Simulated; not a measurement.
**TaN: single-point calculation**

- system: TaN (2 atoms in the cell)
- method: DFT r2SCAN, scalar-relativistic, plane waves, PAW, no spin polarisation

The structure derives from an entry of the Crystallography Open Database. It belongs to a series of runs on one base structure; here: all N atoms moved +0.013 Å, as atom 2 towards its neighbour atom 1 (Ta) at 2.179 A. Figures and captions count atoms from 1; the log counts them from 0 in places.

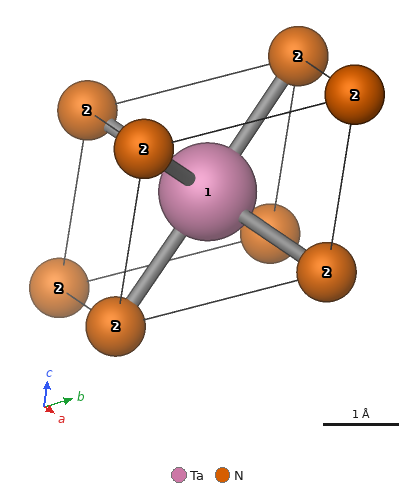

*The input geometry (ball-and-stick view of the cell of the calculation, seen slightly off an axis; atoms are numbered from 1 in the order of the input). An atom can appear more than once, as a periodic image.*

Near neighbours in the periodic cell (some may lie outside the picture): Ta has 6 N at 2.17 to 2.19 Å and 12 Ta at 3.08 Å; N has 6 Ta at 2.17 to 2.19 Å.

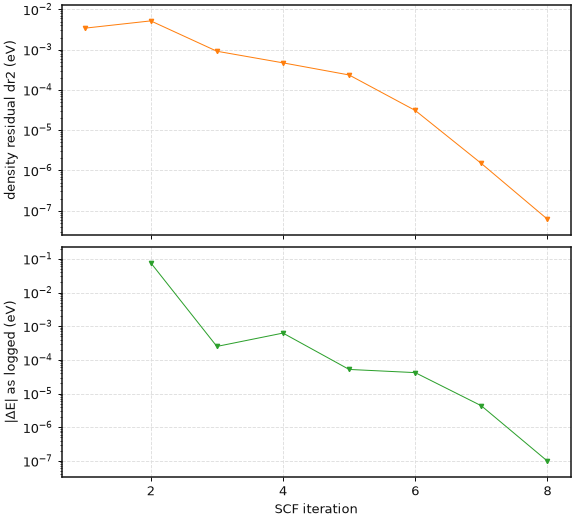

*Convergence of the self-consistent field: density residual dr2 and size of the energy change against the SCF iteration.*

The residual falls almost steadily, with no more than small rises.

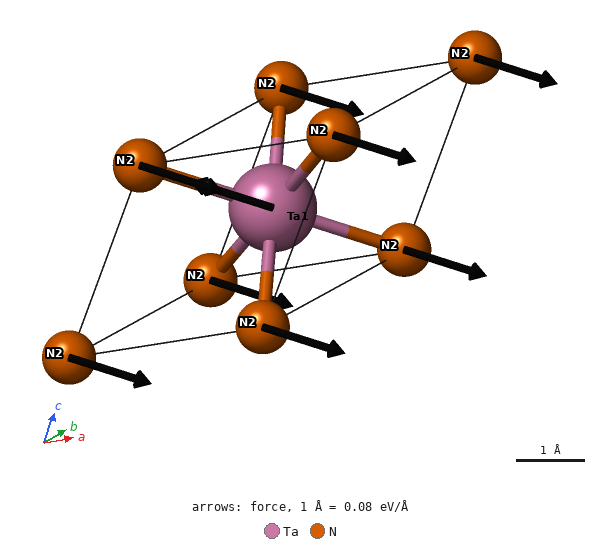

*Forces on the atoms as black arrows (ball-and-stick view of the cell of the calculation, seen at an oblique angle; atoms are numbered from 1 in the order of the input).*

The largest act on Ta1 (0.11 eV/Å); N2 (0.11 eV/Å). The geometry is not a stationary point of this energy.

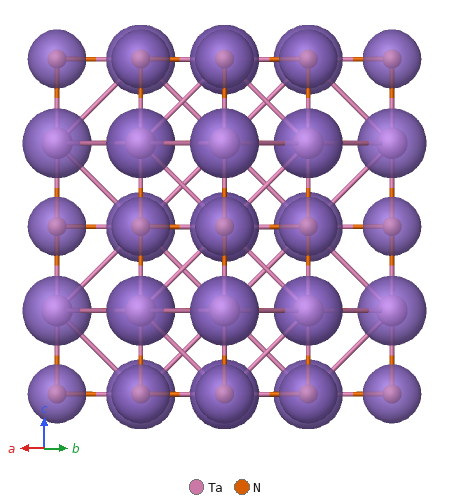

*Isosurface of the valence pseudo-density at 1 e/Å³ (purple), seen along [110]. Sticks mark near contacts. The outline is the cell set on symmetry axes.*

At this value the density breaks into separate islands; it holds about 65 % of the electrons treated as valence (semicore included). It is pinched off along the Ta–N (2.17 Å) and Ta–Ta (3.08 Å) contacts. On the grid the lowest density along these lines, outside the cores, is 0.57 e/Å³ (Ta–N, 2.17 Å) and 0.24 e/Å³ (Ta–Ta, 3.08 Å). In a PAW calculation such maps are meaningful between the atoms, not at the nuclei.

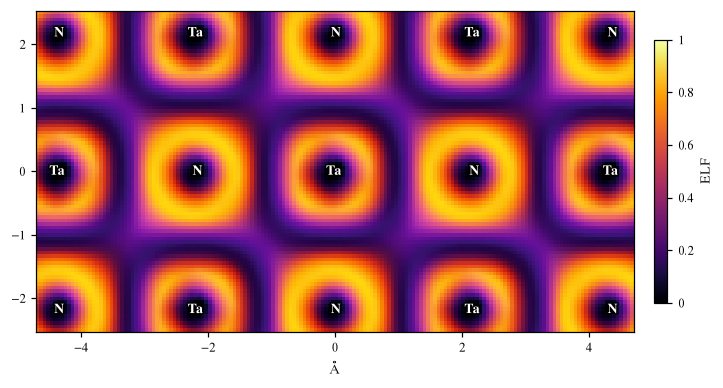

*ELF on the (110) plane of the conventional cell.*

The section cuts through Ta and N sites. Ta–N (2.17 Å): the ELF is about 0.15 at the midpoint (a polar contact without a shared pair, in a metal). Ta–Ta (3.08 Å): the ELF is about 0.20 at the midpoint; no shared electron pair. The strong features right at Ta lie inside the PAW spheres (semicore, d or f shells) and say nothing about bonding.

The input that produced these results follows, with the program's output.

The input:
```yaml
crystal:
  lattice:
    - [0.0, 2.179, 2.179]
    - [2.179, 0.0, 2.179]
    - [2.179, 2.179, 0.0]
  atoms:
    - { symbol: Ta, position: [0.5, 0.5, 0.5] }
    - { symbol: "N", position: [-0.0028682882, -0.0028682882, 0.0028682882] }
basis:
  ecutwfc: 500
kpoints:
  mp_grid: { grid: [18, 18, 18] }
hamiltonian:
  xc: r2scan
scf:
  occupations: { method: gaussian, width: 0.15 }
output:
  forces: true
  stress: true
  eigenvalues: true
  write_density: true
  write_potential: true
  elf: true
  volumetric_format: npy
```

Command:
```bash
dft run input.yaml --threads 1 --pin off --max-ram 2560MiB --backend cpu --events-out ev --progress --plain --runs-dir out
```

Log:
```
Engine: dft, x86_64-unknown-linux-gnu
Pseudopotentials: kind: paw
Pseudopotential: Ta, paw, valence charge 13, recommended cutoff 500 eV (meta_gga), Ta.paw
Pseudopotential: N, paw, valence charge 5, recommended cutoff 500 eV (meta_gga), N.paw
Functional definition: r2SCAN
  parameter k0 = 0.174
  parameter k1 = 0.065
  parameter a1 = 4.9479
  exchange = r2scan_x(k0 = k0, k1 = k1, a1 = a1)
  correlation = r2scan_c
Crystal: 2 atoms, lattice volume = 20.692 Å³
Basis set: ecut = 500 eV, 531 PW (Γ), exchange–correlation on 96×96×96 points (64 copies of the dense FFT grid, shifted against one another)
Bands: 13, of which v1, the nominal top of the filled ones, is band 9 counted from 1 (8 counted from 0)
Symmetry: 8 space group operations
Space group: I4mm (ITA 107), of the structure as read, at distance tolerance 2.7e-5 Å
k-points: 480 of 5832 (time reversal used)
Non-local potential: Ta, projectors of the file, l = 0: 3, l = 1: 2, l = 2: 2, l = 3: 1
Non-local potential: N, projectors of the file, l = 0: 2, l = 1: 2, l = 2: 1
PAW form: soft (Blöchl's): semilocal exchange-correlation on the pseudo side does not see the compensation charge
PAW frozen core: Ta, regenerated for the run's functional (the file was generated under x = pbe(κ = 0.804, μ = 0.2195149727645171), c = pbe(β = 0.06672455060314922))
PAW frozen core: N, regenerated for the run's functional (the file was generated under x = pbe(κ = 0.804, μ = 0.2195149727645171), c = pbe(β = 0.06672455060314922))
PAW one-centre angular grid: Ta, 590 points (default); XC on 160 Gauss nodes
PAW one-centre angular grid: N, 302 points (default); XC on 160 Gauss nodes
Initial density: superposition of atomic densities (neutral atoms: chi_scale 0, normalization atom), corrected by the library's trained network
Initial wavefunctions: pseudopotential atomic-orbital guess
Functional: x = r2scan, c = r2scan; τ floored in thin density (d = 2e-4 eV/Å³)
SCF iter   1: F=—  HF=-10330.966188 eV  |F-HF|=—  |Δ(HF+E_count)|=         —  Δρ=7.31e-3  dr2=3.41e-3  dr2_τ=1.44e-1  ethr=1.77e-3  ⟨swp⟩=5.6  Hψ=78189  notcnv=0  defer=86
automatic band count: the SCF goes on with 17 bands, as 13 were too few: the levels above may hold too much charge
preconditioner: auto → none  [metal: Δε(μ)=0.030 eV  Ē_g=16.780 eV  σ=0.150 eV  W_gap=0.11  n_scr=8 (ndim 8)  ℏωp=25.8 eV  f_vac=0.000  D(μ)=0.81/eV (n_scr^D=8)  sad-step TF]
SCF iter   2: F=—  HF=-10331.042358 eV  |F-HF|=—  |Δ(HF+E_count)|=   7.62e-2  Δρ=6.24e-3  dr2=5.18e-3  dr2_τ=3.22e-4  ethr=1.89e-5  ⟨swp⟩=2.0  Hψ=18539  notcnv=0  defer=1184
SCF iter   3: F=—  HF=-10331.042610 eV  |F-HF|=—  |Δ(HF+E_count)|=   2.51e-4  Δρ=3.74e-3  dr2=9.13e-4  dr2_τ=1.84e-4  ethr=1.89e-5  ⟨swp⟩=2.1  Hψ=8925  notcnv=0  defer=1184
SCF iter   4: F=—  HF=-10331.043234 eV  |F-HF|=—  |Δ(HF+E_count)|=   6.25e-4  Δρ=1.68e-3  dr2=4.70e-4  dr2_τ=4.80e-5  ethr=5.07e-6  ⟨swp⟩=2.1  Hψ=9806  notcnv=0  defer=1184
SCF iter   5: F=—  HF=-10331.043182 eV  |F-HF|=—  |Δ(HF+E_count)|=   5.21e-5  Δρ=1.01e-3  dr2=2.35e-4  dr2_τ=7.89e-6  ethr=2.61e-6  ⟨swp⟩=1.0  Hψ=6952  notcnv=0  defer=1184
SCF iter   6: F=—  HF=-10331.043140 eV  |F-HF|=—  |Δ(HF+E_count)|=   4.19e-5  Δρ=3.60e-4  dr2=3.09e-5  dr2_τ=8.62e-7  ethr=1.30e-6  ⟨swp⟩=1.4  Hψ=7524  notcnv=0  defer=1184
SCF iter   7: F=—  HF=-10331.043136 eV  |F-HF|=—  |Δ(HF+E_count)|=   4.35e-6  Δρ=8.17e-5  dr2=1.49e-6  dr2_τ=4.57e-8  ethr=1.72e-7  ⟨swp⟩=2.0  Hψ=8559  notcnv=0  defer=1184
SCF iter   8: F=-10331.043135 eV  HF=-10331.043136 eV  |F-HF|=3.23e-8  |Δ(HF+E_count)|=   9.88e-8  Δρ=1.69e-5  dr2=6.14e-8  dr2_τ=2.75e-9  ethr=5.56e-10  ⟨swp⟩=11.7  Hψ=53698  notcnv=0
SCF 1 converged in 8 iterations: F = -10331.043135 eV  dr2 = 6.14e-8
  greatest PAW one-centre occupation: 0.998 electrons in one spin orbital (limit 2), on the Ta atom at site 0 (counted from 0), in its partial waves of l = 0
SCF converged after 8 iterations
Free energy (F): -10331.043135 eV
Harris-Foulkes:  -10331.043136 eV  (|F-HF|=3.23e-8)
Internal energy: -10331.034099 eV  (E = F + TS)
E sigma→0 (E₀):  -10331.038617 eV
Entropy (-TS):   -0.009037 eV (-4.518 meV/atom)
Fermi energy:    22.431099 eV
--- Per-component energies (eV) ---
  E_band       = -49.485733
  E_kinetic    = 505.211321
  E_local      = -565.882025  (includes V_loc(G=0)·N_el)
  E_nonlocal   = 60.133622
  E_hartree    = 192.884636
  E_xc         = -266.451463
  E_vxc        = -309.631286  (∫ρ·V_xc dr)
  E_paw        = -8552.638679  (= ΣΔE_a)
  E_vpaw       = -141.086247  (= ΣTr[D̂ρ^β])
  E_aug_tail   = 0.000078  (compensation charges beyond the density's cutoff)
  E_vtau       = 15.997557  (kinetic-family band-sum trace: ∫τ·v_τ [+ j·A + Jᵃ·Aᵃ] dr)
  E_ewald      = -1703.505743
  E_core_change = -0.785845  (= ΣΔE_core)
  E_smearing   = -0.009037  (= −TS)
  E_closure    = 0.000000  (closes the sum)
  Σ components = -10331.043135   (vs F -10331.043135, Δ=0.00e0)
--- Forces (eV/Å), atoms counted from 1 ---
  atom   1  Ta    -0.00000000     0.00000000    -0.10948588
  atom   2  N      0.00000000     0.00000000     0.10946938
  max |Σ_I F_I| component: 1.65e-5 eV/Å
--- Stress (GPa, compression-positive) ---
        9.785609       0.000000       0.000000
        0.000000       9.785609       0.000000
        0.000000      -0.000000       9.870134
  P = ⅓ Tr σ = 9.8138 GPa (98.138 kbar)
--- Band table (eV; the first three rows and the last of 480) ---
  k-point 0: bands = ["-49.0263", "-14.6058", "-14.6056", "-14.6056", "2.2016", "18.1804", "18.1804", "18.1812", "20.1836", "20.1889", "20.1889", "22.5998", "22.6050", "24.4120", "32.1028", "47.5529", "47.5529"]
  k-point 1: bands = ["-49.0243", "-14.6377", "-14.6084", "-14.6083", "2.2808", "17.7574", "17.9028", "17.9118", "20.3097", "20.3198", "20.3822", "22.9225", "22.9274", "24.6481", "32.3468", "46.4013", "47.0138"]
  k-point 2: bands = ["-49.0183", "-14.7290", "-14.6162", "-14.6161", "2.5114", "16.8541", "17.2825", "17.2878", "20.6278", "20.6388", "20.7052", "23.7450", "23.7489", "25.2755", "33.0353", "44.4405", "45.6749"]
  k-point 479: bands = ["-48.9349", "-15.4228", "-14.9240", "-14.9240", "3.4089", "15.2702", "16.6173", "17.3498", "17.3498", "24.7691", "26.1365", "26.1365", "27.4307", "30.1977", "32.1250", "39.8686", "39.8686"]
```

Summary:

```json
{"quantity": "outcome", "value": "converged"}
{"quantity": "space group (tolerance 0.01 Å)", "value": "I4mm (107)"}
{"quantity": "electrons treated", "value": "18"}
{"quantity": "free energy", "value": "−10331.0431 eV"}
{"quantity": "Fermi energy", "value": "22.431 eV"}
{"quantity": "gap on the k-point mesh", "value": "none (metallic)"}
{"quantity": "pressure", "value": "9.81 GPa"}
{"quantity": "largest force (length of the vector)", "value": "0.109 eV/Å"}
{"quantity": "hardware", "value": "1 thread of Intel Xeon @ 2.50GHz (Skylake/Cascade Lake), 32 GiB of memory available, shared host"}
{"quantity": "wall time", "value": "66 s"}
{"quantity": "peak memory", "value": "0.61 GiB"}
```

Remarks:

Spin–orbit coupling is left out, which matters for Ta. The cell is under a pressure of 9.8 GPa at this level, so it is not at its volume of zero pressure.
